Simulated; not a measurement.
A series of calculations on SnO

## 1. Relaxation

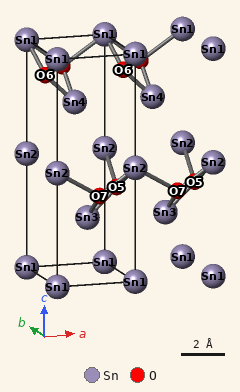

This is the input geometry for a relaxation of solid SnO (set up in Cmc2_1) (coarse preliminary run). Style: ball-and-stick. Shown: the cell of the calculation, repeated 2 × 1 × 1 with one cell outlined, slightly off an axis.

Method: DFT PBEsol, scalar-relativistic, plane waves, PAW.

Input
```yaml
crystal:
  lattice:
    - [2.5, -2.86, 0.0]
    - [2.5, 2.86, 0.0]
    - [0.0, 0.0, 11.12]
  atoms:
    - { symbol: Sn, position: [0.0, 0.0, 0.0] }
    - { symbol: Sn, position: [0.0, 0.0, 0.5] }
    - { symbol: Sn, position: [0.559, 0.441, 0.254] }
    - { symbol: Sn, position: [0.441, 0.559, 0.754] }
    - { symbol: O, position: [0.93, 0.43, 0.38] }
    - { symbol: O, position: [0.07, 0.57, 0.88] }
    - { symbol: O, position: [0.57, 0.07, 0.38] }
    - { symbol: O, position: [0.43, 0.93, 0.88] }
basis:
  ecutwfc: 420
kpoints:
  mp_grid: { grid: [6, 6, 2] }
hamiltonian:
  xc: pbesol
scf:
  occupations: { method: gaussian, width: 0.1 }
output:
  forces: true
  stress: true
  eigenvalues: true
relax:
  adjacent_minimum: "off"
  f_tol: 0.05
  max_steps: 80
  cell: { stress_tol: 0.5 }
```

Command:
```bash
dft run input.yaml --threads 2 --pin off --max-ram 5120MiB --backend cpu --events-out ev --progress --plain --runs-dir out
```

### Predict the outcome.

The largest moves relative to the cell, 0.38 Å, are those of O5, O6, O7 and O8. O7 goes along [−1 −1 0]. By element the largest moves are O 0.38 Å, Sn 0.32 Å. Cell: a = b 3.799 → 3.797 Å (0.0 %), c 11.120 → 9.470 Å (−14.8 %), γ 97.7° → 90.0°. Volume −14.1 %. Among the contacts that change: O5–O7 1.800 → 2.685 Å, Sn3–O5 2.765 → 2.223 Å, Sn1–O6 2.527 → 2.223 Å, Sn3–O5 (another image) 1.992 → 2.223 Å. New near contacts form, among them: Sn3–O5 (2.77 → 2.22 Å), Sn3–O7 (2.77 → 2.22 Å), Sn4–O6 (2.77 → 2.22 Å), Sn4–O8 (2.77 → 2.22 Å). Among the angles between lasting bonds that change: Sn1–O6–Sn4 127.7° → 105.7°, Sn1–O6–Sn1 108.3° → 117.3°, O5–Sn2–O5 108.3° → 117.3°. The space group (tolerance 0.01 Å) goes from Cmc2_1 (No. 36) to P4/nmm (No. 129). Over 6 accepted moves (8 points after the start) the energy falls by 956 meV per atom. Largest force component: 8.3 eV/Å at the start, 0.0056 eV/Å at the end. The pressure goes from 6.54 to 0.05 GPa. The SCF was repeated twice at an unchanged geometry on a basis and grid sized afresh for the cell, which shifted the energy by 0.5 meV per atom at most. Cost: 3 min on 2 threads of AMD EPYC (Zen 3), on a shared host, peak memory 0.51 GiB.

History of the run:

```tsv
step	E − E(0), meV/atom	largest force component, eV/Å	pressure, GPa	volume, Å³/atom	note
0	0.00	8.3448	6.54	19.877	
1	-742.82	3.5312	3.57	18.626	
2	-890.10	1.7313	7.51	17.658	
3	-930.52	0.9692	4.94	16.918	
4	-956.34	0.1043	-0.39	17.097	
5	-956.53	0.0184	0.12	17.160	
6	-956.00	0.0130	0.08	17.160	same geometry, new basis
7	-956.63	0.0055	0.07	17.069	
8	-956.41	0.0056	0.05	17.069	same geometry, new basis
```

The end point in the same view:

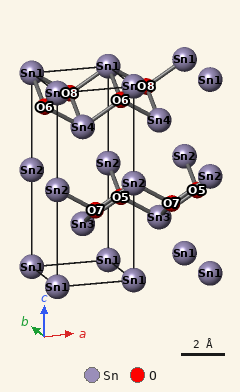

Limits of the set-up: without a dispersion correction the spacing of layers or molecules that only dispersion holds together is unreliable.

## 2. Scan

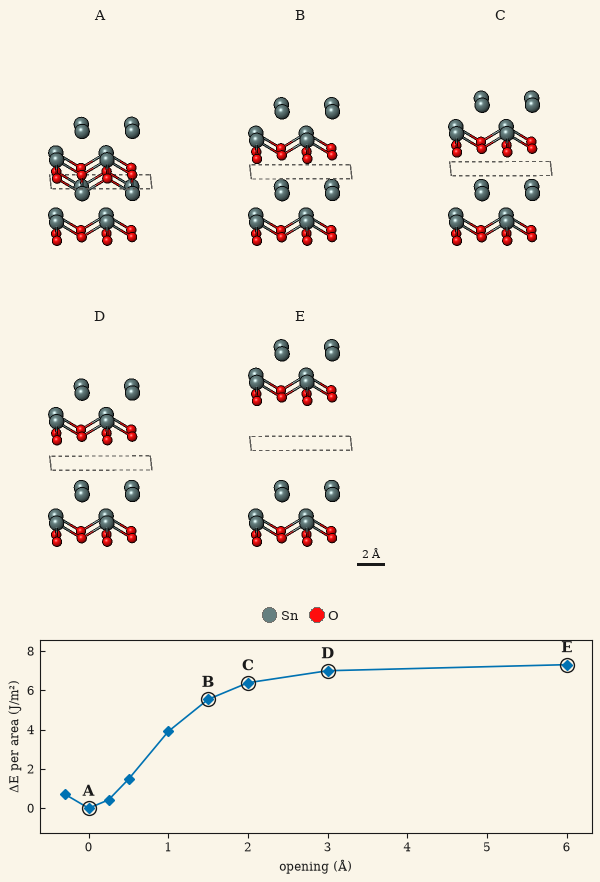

A crystal of SnO (Cmce): the crystal is pulled apart rigidly along the normal of the (0 0 1) plane of the conventional cell, at a cut between a plane of Sn below and one of O above, 1.15 Å apart. One cut stands in each cell, which starts 9.5 Å high; nothing is relaxed, and the dashed outline marks the cut. The lettered frames are marked on the plot. Style: ball-and-stick. Shown: the layers on both sides of the cut, from the side, nearly along the cut plane.

Computed with an electronic-structure code, DFT PBEsol, scalar-relativistic, plane waves, PAW. Set-up: plane-wave cutoff 420 eV; k-point mesh 10 × 10 × 4; occupations gaussian; smearing width 0.15 eV; no spin polarisation. Energies (free energies at the smearing named) are counted from the relaxed crystal.

### What does the scan show?

At the widest opening, 6.00 Å, the energy has risen by 7.31 J/m², where the curve has levelled off: this is the ideal work of separation, the sum of the two unrelaxed surface energies of a slab 9.5 Å thick. The steepest rise lies between 0.50 Å and 1.00 Å, with a mean traction of about 49 GPa. Pressing the cut together by 0.30 Å costs 0.72 J/m².

Limits of the set-up: without a dispersion correction the spacing of layers or molecules that only dispersion holds together is unreliable.

## 3. Scan

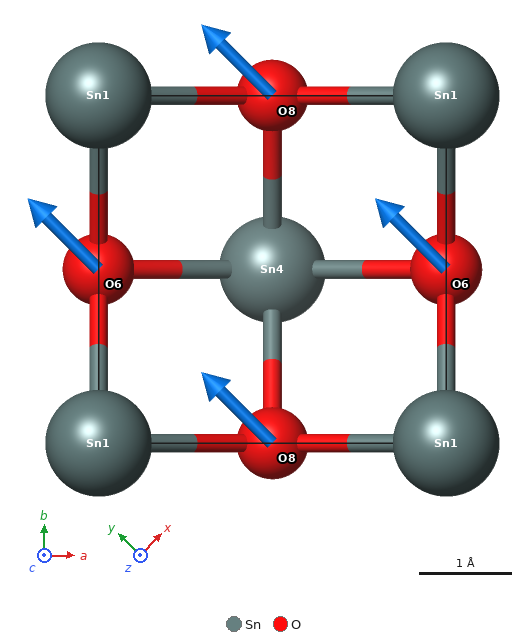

A scan of solid SnO (Cmce): the whole O sublattice is shifted rigidly, along Cartesian [0 1 0], all else fixed. The picture shows the reference cell. The blue arrows give the direction of positive displacement. A ball-and-stick model of the cell of the calculation, seen along the c axis.

These are results of DFT PBEsol, scalar-relativistic, plane waves, PAW, not measurements. Settings: plane-wave cutoff 420 eV; k-point mesh 10 × 10 × 4; occupations gaussian; smearing width 0.15 eV; no spin polarisation. Energies (free energies at the smearing named) are counted from the relaxed crystal.

The input:
```yaml
crystal:
  lattice:
    - [2.6904553516, -2.6904757566, 0.0]
    - [2.6904553516, 2.6904757566, 0.0]
    - [0.0, 0.0, 9.494820014]
  atoms:
    - { symbol: Sn, position: [0.9991866915, 0.0008133085, 0.9998642567] }
    - { symbol: Sn, position: [0.0008133085, 0.9991866915, 0.4998642567] }
    - { symbol: Sn, position: [0.5008072833, 0.4991927167, 0.2571398372] }
    - { symbol: Sn, position: [0.4991927167, 0.5008072833, 0.7571398372] }
    - { symbol: O, position: [0.0007810838, 0.4992216791, 0.378497953] }
    - { symbol: O, position: [0.9992189162, 0.5007783209, 0.878497953] }
    - { symbol: O, position: [0.5007783209, 0.9992189162, 0.378497953] }
    - { symbol: O, position: [0.4992216791, 0.0007810838, 0.878497953] }
basis:
  ecutwfc: 420
kpoints:
  mp_grid: { grid: [10, 10, 4] }
hamiltonian:
  xc: pbesol
scf:
  occupations: { method: gaussian, width: 0.15 }
output:
  forces: true
  stress: true
  eigenvalues: true
  write_density: true
  write_potential: true
  elf: true
  volumetric_format: npy
```

Run as
```bash
dft run input.yaml --threads 2 --pin off --max-ram 5120MiB --backend cpu --events-out ev --progress --plain --runs-dir out
```

> Give the energy at each point (the displacement: −0.100, −0.050, 0.000, 0.025, 0.075 Å).

```
displacement (Å)  E − E(ref) (meV/cell)
          −0.100                   72.9
          −0.050                   18.2
           0.000                    0.0
           0.025                    4.5
           0.075                   40.9
```

Of the computed points the lowest is at the displacement 0.00 Å, 0.0 meV/cell. The end points stand at 72.9 meV/cell (−0.10 Å) and 40.9 meV/cell (0.075 Å). A fit over the points gives a curvature at zero of about 15 eV/Å² per cell. At the highest point the shortest interatomic distance is 2.17 Å, against 2.22 Å in the reference. The distortion takes the space group from Cmce to Aem2.

The computed profile:

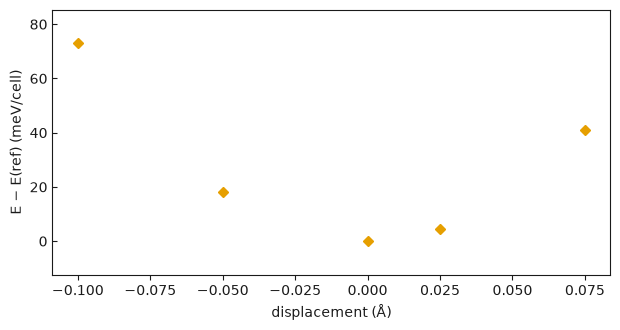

Limits of the set-up: without a dispersion correction the spacing of layers or molecules that only dispersion holds together is unreliable.
